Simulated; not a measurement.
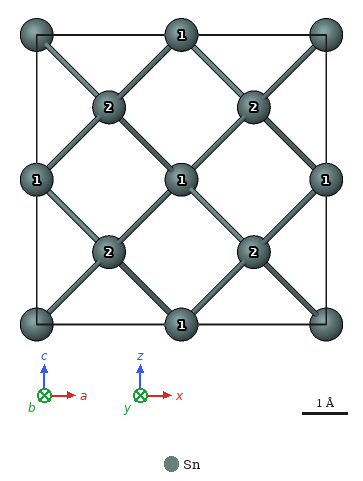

A crystal of Sn (Fd-3m): the cell is strained along x alone, with the atoms kept at their fractional coordinates. x, y and z are the Cartesian axes of the input. The picture shows the reference cell. A ball-and-stick model of the conventional cell (4 times the calculation's cell), seen along the b axis. Lengths and directions refer to the drawn axes.

The calculation used DFT PBEsol, scalar-relativistic, plane waves, PAW. Settings: plane-wave cutoff 420 eV; k-point mesh 16 × 16 × 16; occupations gaussian; smearing width 0.15 eV; no spin polarisation. Energies (free energies at the smearing named) are counted from the relaxed crystal.

```xyz
2
Lattice="0.0000 3.2708 3.2708 3.2708 0.0000 3.2708 3.2708 3.2708 0.0000" Properties=species:S:1:pos:R:3 pbc="T T T"
Sn    3.2708    3.2708    3.2708
Sn    4.9062    4.9062    4.9062
```

Give the energy at each point (the strain: −0.0600, −0.0450, −0.0300, −0.0150, 0.0000, 0.0150, 0.0300, 0.0450, 0.0525, 0.0600).

Answer.
```tsv
strain	energy change (meV/atom)
−0.0600	25.3
−0.0450	14.0
−0.0300	6.0
−0.0150	1.4
0.0000	0.0
0.0150	1.6
0.0300	6.1
0.0450	13.4
0.0525	18.0
0.0600	23.2
```

The lowest computed point lies at the strain 0.00 (0.0 meV/atom). The end points stand at 25.3 meV/atom (−0.06) and 23.2 meV/atom (0.06). The curvature at zero strain, (1/V) d²E/dε², is about 62 GPa; it is C₁₁ with clamped ions. The distortion takes the space group from Fd-3m to I4_1/amd. At the strain −0.06 the cell of the drawing goes a 6.542 → 6.149 Å.

As a plot:

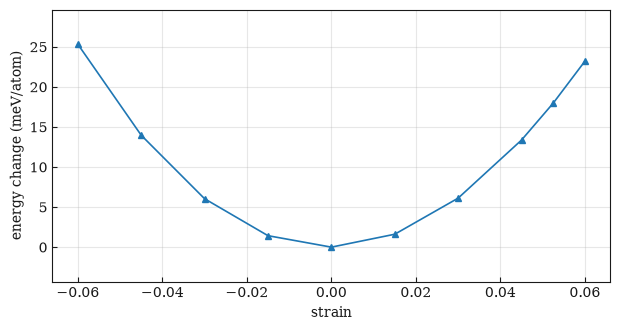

Run times: 10 of the runs behind this (PBEsol single point; inputs of 2 atoms) took 2.5 to 43 s of wall time each (median 29 s), on 1 to 2 threads of Intel Xeon 6975P-C (Granite Rapids) or Intel Xeon Platinum 8259CL (Skylake/Cascade Lake). Launch command of the longest: `dft run input.yaml --threads 1 --pin off --max-ram 2560MiB --backend cpu --events-out ev --progress --plain --runs-dir out`. The hosts were shared, so the times are rough. The program was a development build.
